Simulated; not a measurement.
**Mending a single-point calculation on Ni3Ge**

System: Ni3Ge (Pm-3m, 4 atoms in the cell).
Method of the first run: DFT PBEsol, scalar-relativistic, plane waves, PAW, no spin polarisation.

The structure derives from a Materials Project entry. The run did not end well. Text and figures count atoms from 1; the logs count them from 0 in places.

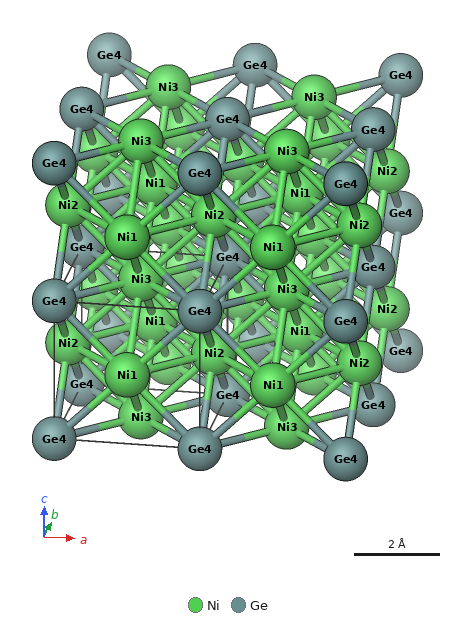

The input geometry (ball-and-stick view of the cell of the calculation, repeated 2 × 2 × 2, seen at an oblique angle; atoms are numbered from 1 in the order of the input). An atom can appear more than once, as a periodic image.

### The input, the first run
```yaml
crystal:
  lattice:
    - [3.5303341067, 0.0, 0.0]
    - [0.0, 3.5303341067, 0.0]
    - [0.0, 0.0, 3.5303341067]
  atoms:
    - { symbol: Ni, position: [0.5, 0.0, 0.5] }
    - { symbol: Ni, position: [0.0, 0.5, 0.5] }
    - { symbol: Ni, position: [0.5, 0.5, 0.0] }
    - { symbol: Ge, position: [0.0, 0.0, 0.0] }
basis:
  ecutwfc: 420
kpoints:
  mp_grid: { grid: [12, 12, 12] }
hamiltonian:
  xc: pbesol
scf:
  occupations: { method: gaussian, width: 0.1 }
  max_iter: 3
output:
  forces: true
  stress: true
  eigenvalues: true
```

Launched with:
```bash
dft run input.yaml --threads 1 --pin off --max-ram 2560MiB --backend cpu --events-out ev --progress --plain --runs-dir out
```

Hardware: 1 thread of Intel Xeon @ 2.50GHz (Skylake/Cascade Lake), 189 GiB of memory available, shared host.

### Output, shortened to warnings, some set-up lines, iterations and results (the first run)
```
Error: did not converge after 3 iterations: dr2 = 7.22e-4 (threshold 1.00e-7), under the density mixer `msr1`, which `scf.mixing.algorithm: auto` chose by the deck's other keys (type `scf.mixing.algorithm: msr1` to keep it); raise `scf.max_iter`, which need not help a stalled SCF, or adjust the mixing (`scf.mixing`) or, under a smearing, its width (`scf.occupations.width`, in either direction: …
Basis set: ecut = 420 eV, 847 PW (Γ), exchange–correlation on 48×48×48 points (8 copies of the dense FFT grid, shifted against one another)
Symmetry: 48 space group operations
k-points: 84 of 1728
Initial density: superposition of atomic densities (neutral atoms: chi_scale 0, normalization atom), corrected by the library's trained network
[...]
SCF iter   1: F=—  HF=-21669.811178 eV  |F-HF|=—  |Δ(HF+E_count)|=         —  Δρ=2.04e-2  dr2=9.46e-2  ethr=1.77e-3  ⟨swp⟩=5.4  Hψ=29994  notcnv=0
SCF iter   2: F=—  HF=-21669.794046 eV  |F-HF|=—  |Δ(HF+E_count)|=   1.71e-2  Δρ=4.63e-3  dr2=5.31e-3  ethr=1.39e-4  ⟨swp⟩=3.7  Hψ=20438  notcnv=0
SCF iter   3: F=—  HF=-21669.792981 eV  |F-HF|=—  |Δ(HF+E_count)|=   1.06e-3  Δρ=1.49e-3  dr2=7.22e-4  ethr=7.80e-6  ⟨swp⟩=3.3  Hψ=18090  notcnv=0
Error: did not converge after 3 iterations: dr2 = 7.22e-4 (threshold 1.00e-7), under the density mixer `msr1`, which `scf.mixing.algorithm: auto` chose by the deck's other keys (type `scf.mixing.algorithm: msr1` to keep it); raise `scf.max_iter`, which need not help a stalled SCF, or adjust the …
```

> What went wrong, and how is the input to be mended?

The run did not converge: “did not converge after 3 iterations: dr2 = 7.22e-4 (threshold 1.00e-7), under the density mixer `msr1`, which `scf.mixing.algorithm: auto` chose by the deck's other keys (type `scf.mixing.algorithm: msr1` to keep it) …” Its last values aren't those of a finished run. Likely cause: The residual was still falling when the limit of 3 iterations cut the run off.

A run of the same system that converges differs from this input as follows (lines with − go, lines with + come):
```diff
-  max_iter: 3
+  populations: true
```

### Output, shortened to warnings, some set-up lines, iterations and results (the second run)
```
Basis set: ecut = 420 eV, 847 PW (Γ), exchange–correlation on 48×48×48 points (8 copies of the dense FFT grid, shifted against one another)
Symmetry: 48 space group operations
k-points: 84 of 1728
Initial density: superposition of atomic densities (neutral atoms: chi_scale 0, normalization atom), corrected by the library's trained network
[...]
SCF iter   1: F=—  HF=-21669.811075 eV  |F-HF|=—  |Δ(HF+E_count)|=         —  Δρ=2.01e-2  dr2=9.21e-2  ethr=1.77e-3  ⟨swp⟩=5.6  Hψ=11050  notcnv=0  defer=31
SCF iter   2: F=—  HF=-21669.794134 eV  |F-HF|=—  |Δ(HF+E_count)|=   1.69e-2  Δρ=4.83e-3  dr2=5.75e-3  ethr=1.35e-4  ⟨swp⟩=2.4  Hψ=6428  notcnv=0  defer=141
SCF iter   3: F=—  HF=-21669.792962 eV  |F-HF|=—  |Δ(HF+E_count)|=   1.17e-3  Δρ=1.45e-3  dr2=6.86e-4  ethr=8.45e-6  ⟨swp⟩=1.6  Hψ=3699  notcnv=0  defer=141
SCF iter   4: F=—  HF=-21669.792723 eV  |F-HF|=—  |Δ(HF+E_count)|=   2.39e-4  Δρ=3.43e-4  dr2=6.84e-5  ethr=1.01e-6  ⟨swp⟩=2.0  Hψ=4657  notcnv=0  defer=141
SCF iter   5: F=—  HF=-21669.792720 eV  |F-HF|=—  |Δ(HF+E_count)|=   3.02e-6  Δρ=2.64e-4  dr2=4.13e-5  ethr=1.01e-7  ⟨swp⟩=2.2  Hψ=4638  notcnv=0  defer=141
SCF iter   6: F=—  HF=-21669.792707 eV  |F-HF|=—  |Δ(HF+E_count)|=   1.30e-5  Δρ=5.57e-5  dr2=2.07e-6  ethr=6.08e-8  ⟨swp⟩=2.0  Hψ=4412  notcnv=0  defer=141
SCF iter   7: F=-21669.792707 eV  HF=-21669.792707 eV  |F-HF|=1.12e-7  |Δ(HF+E_count)|=   1.96e-7  Δρ=1.39e-5  dr2=9.66e-8  ethr=1.47e-10  ⟨swp⟩=7.6  Hψ=16811  notcnv=0
SCF 1 converged in 7 iterations: F = -21669.792707 eV  dr2 = 9.66e-8
SCF converged after 7 iterations
Free energy (F): -21669.792707 eV
Harris-Foulkes:  -21669.792707 eV  (|F-HF|=1.12e-7)
Internal energy: -21669.782372 eV  (E = F + TS)
E sigma→0 (E₀):  -21669.787540 eV
Entropy (-TS):   -0.010335 eV (-2.584 meV/atom)
Fermi energy:    18.559362 eV
--- Per-component energies (eV) ---
  E_band       = -838.876514
  E_kinetic    = 968.994296
  E_local      = -12169.462451  (includes V_loc(G=0)·N_el)
  E_nonlocal   = 2337.040752
  E_hartree    = 5159.272497
  E_xc         = -331.525346
  E_vxc        = -396.964266  (∫ρ·V_xc dr)
  E_paw        = -6771.318112  (= ΣΔE_a)
  E_vpaw       = -1897.029124  (= ΣTr[D̂ρ^β])
  E_aug_tail   = 0.001522  (compensation charges beyond the density's cutoff)
  E_ewald      = -10864.295333
  E_core_change = 1.509803  (= ΣΔE_core)
  E_smearing   = -0.010335  (= −TS)
  E_closure    = 0.000000  (closes the sum)
  Σ components = -21669.792707   (vs F -21669.792707, Δ=0.00e0)
--- Forces (eV/Å), atoms counted from 1 ---
  atom   1  Ni     0.00000000    -0.00000000     0.00000000
  atom   2  Ni     0.00000000     0.00000000     0.00000000
  atom   3  Ni     0.00000000    -0.00000000     0.00000000
  atom   4  Ge     0.00000000     0.00000000     0.00000000
  max |Σ_I F_I| component: 9.89e-29 eV/Å
--- Stress (GPa, compression-positive) ---
       -0.990862      -0.000000      -0.000000
       -0.000000      -0.990862       0.000000
        0.000000       0.000000      -0.990862
  P = ⅓ Tr σ = -0.9909 GPa (-9.909 kbar)
--- Löwdin populations: 4 sites ---
  site symbol       q [e]
     0     Ni     17.6249
     1     Ni     17.6249
     2     Ni     17.6249
     3     Ge     14.5080
  spilling = 0.009079 (of n_electrons = 68.000000)
```

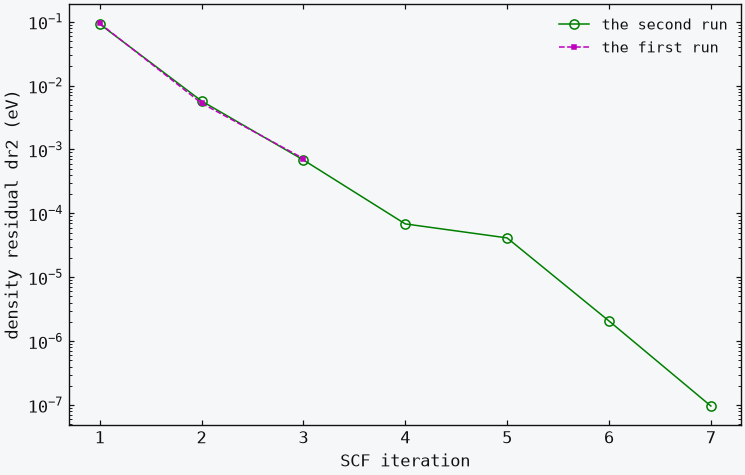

Convergence of the two runs: density residual dr2 against the SCF iteration. The second run takes 7 iterations in all, and the first run stops after 3.

### The two runs side by side

```csv
quantity,the first run,the second run
outcome,not converged,converged
free energy per atom (eV),–,−5417.4482
gap on the mesh (eV),–,0.00
pressure (GPa),–,−0.99
volume per atom (Å³),–,11.00
largest force (eV/Å),–,0.000
SCF iterations,–,7
irreducible k-points,–,84
plane waves at Γ,–,847
wall time (shared host),16 s,21 s
```

Notes on the second run: The run has no spin polarisation, so a magnetic state may lie lower.
